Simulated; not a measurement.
Fe

Input

```
crystal:
  lattice:
    - [0.0, 0.0, 3.8899090555]
    - [3.6909505797, 2.1309713107, 0.0]
    - [-3.6909505796, 2.1309713108, 0.0]
  atoms:
    - { symbol: Fe, position: [0.25, 0.3333333333, 0.3333333333], spin: 4.0 }
    - { symbol: Fe, position: [0.25, 0.6666666667, 1.0], spin: 4.0 }
    - { symbol: Fe, position: [0.25, 0.0, 0.6666666667], spin: 4.0 }
    - { symbol: Fe, position: [0.75, 0.3333333333, 0.0], spin: 4.0 }
    - { symbol: Fe, position: [0.75, 0.6666666667, 0.6666666667], spin: 4.0 }
    - { symbol: Fe, position: [0.75, 0.0, 0.3333333333], spin: 4.0 }
basis:
  ecutwfc: 420
kpoints:
  mp_grid: { grid: [10, 9, 9] }
hamiltonian:
  xc: pbe
scf:
  occupations: { method: gaussian, width: 0.1 }
output:
  forces: true
  stress: true
  eigenvalues: true
  populations: true
  write_density: true
  write_potential: true
  elf: true
  volumetric_format: npy
magnetization:
  spin_polarized: true
relax:
  adjacent_minimum: "off"
  f_tol: 0.015
  max_steps: 60
  cell: { stress_tol: 0.15 }
```

Run with:

```sh
dft run input.yaml --threads 1 --pin off --max-ram 2560MiB --backend cpu --events-out ev --progress --plain --runs-dir out
```

The fields are those of the relaxed geometry.

Space group P6₃/mmc; a cell that goes back to a database of computed crystals (as listed there, or changed since), not necessarily the ambient phase; the program warned that a starting moment wasn't kept; spin-polarised, but the moments vanished.

The calculation used DFT PBE, scalar-relativistic, plane waves, PAW.

Question: What can the converged valence pseudo-density and electron localisation function tell about the bonding?

Answer: Fe–Fe (2.46 Å): the density is about 0.37 e/Å³ at the midpoint; the ELF is about 0.30 at the midpoint.

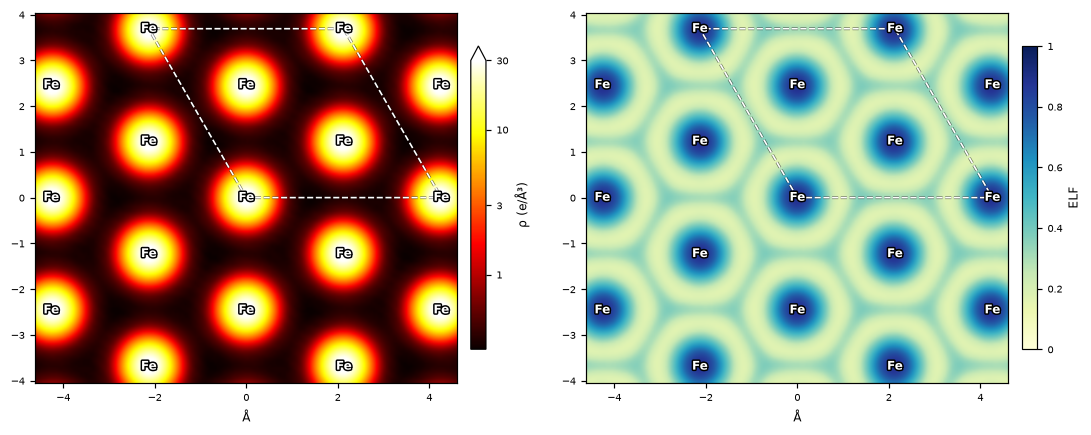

Computed valence pseudo-density and electron localisation function on the (100) plane of the calculation cell, in this order. 

In a PAW calculation such maps are meaningful between the atoms, not at the nuclei.

The PBE cell relaxation behind this (6 atoms in its input) needed 2.7 min (wall time) on one thread of Intel Xeon Platinum 8259CL (Skylake/Cascade Lake), with a peak memory of 0.77 GiB. The host was shared, so the time is rough. The program was a development build.
